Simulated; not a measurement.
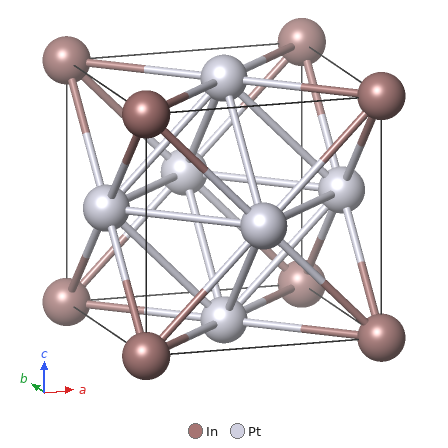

System: InPt₃, space group Pm-3m (No. 221). The picture shows the conventional cell.

Structure:
```
In Pt
1.0
     3.99290    0.00000    0.00000
     0.00000    3.99290    0.00000
     0.00000    0.00000    3.99290
In Pt
1 3
Direct
  0.00000 0.00000 0.00000
  0.50000 0.50000 0.00000
  0.00000 0.50000 0.50000
  0.50000 0.00000 0.50000
```

One of the inputs:
```
crystal:
  lattice:
    - [3.9491314607, 0.0, 0.0]
    - [0.0, 3.9491314607, 0.0]
    - [0.0, 0.0, 3.9491314607]
  atoms:
    - { symbol: In, position: [0.0, 0.0, 0.0] }
    - { symbol: Pt, position: [0.5, 0.5, 0.0] }
    - { symbol: Pt, position: [0.0, 0.5, 0.5] }
    - { symbol: Pt, position: [0.5, 0.0, 0.5] }
basis:
  ecutwfc: 420
kpoints:
  mp_grid: { grid: [10, 10, 10] }
hamiltonian:
  xc: pbesol
scf:
  occupations: { method: gaussian, width: 0.1 }
output:
  forces: true
  stress: true
  eigenvalues: true
relax:
  adjacent_minimum: "off"
  f_tol: 0.008
  max_steps: 50
  cell: { stress_tol: 0.08, p_target: 8.0 }
```

Command:
```bash
dft run input.yaml --threads 1 --pin off --max-ram 2560MiB --backend cpu --events-out ev --progress --plain --runs-dir out
```

Calculation: volume, enthalpy and cell of a crystal along a series of hydrostatic pressures at zero temperature, keeping its symmetry; changes are against the given cell; the k mesh follows the cell and the gap; plane waves with PAW datasets, Γ-centred k mesh; energies extrapolated to zero smearing. Level: PBEsol, no spin polarisation.

- wave cutoff: 420 eV
- occupations: Gaussian
- k mesh at zero pressure: 10×10×10
- smearing width at zero pressure: 0.1 eV

The change of b equals the change of a; the change of c equals the change of a.

What does the calculation give for the volume change, change of a and enthalpy change against applied pressure? The applied pressure takes the values −3, 0, 3, 8, 15, 30, 60 GPa.

The volume change falls from 1.36 % at applied pressure −3 GPa to −15.51 % at 60 GPa. The change of a falls from 0.45 % at applied pressure −3 GPa to −5.46 % at 60 GPa. The enthalpy change rises from −0.30 eV/atom at applied pressure −3 GPa to 5.42 eV/atom at 60 GPa. The solid is metallic at every point.

```tsv
applied pressure (GPa)	volume change (%)	change of a (%)	enthalpy change (eV/atom)
-3	1.36	0.45	-0.30
0	0.00	0.00	0.00
3	-1.26	-0.42	0.30
8	-3.17	-1.07	0.78
15	-5.50	-1.87	1.45
30	-9.57	-3.30	2.82
60	-15.51	-5.46	5.42
```

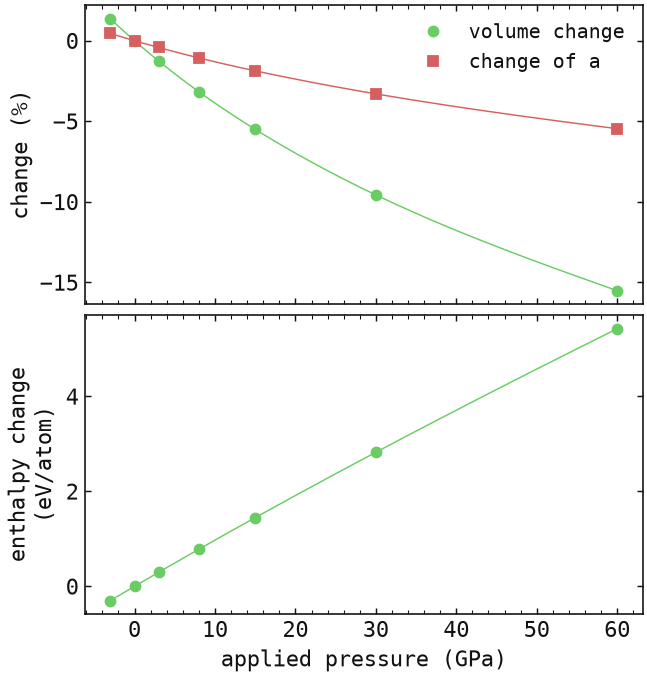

Cost: 6 of the runs behind this (inputs of 4 atoms) took 25 to 42 s of wall time each (median 32 s), on one thread of Arm Neoverse V2. The hosts were shared with other jobs. The program was a development build.
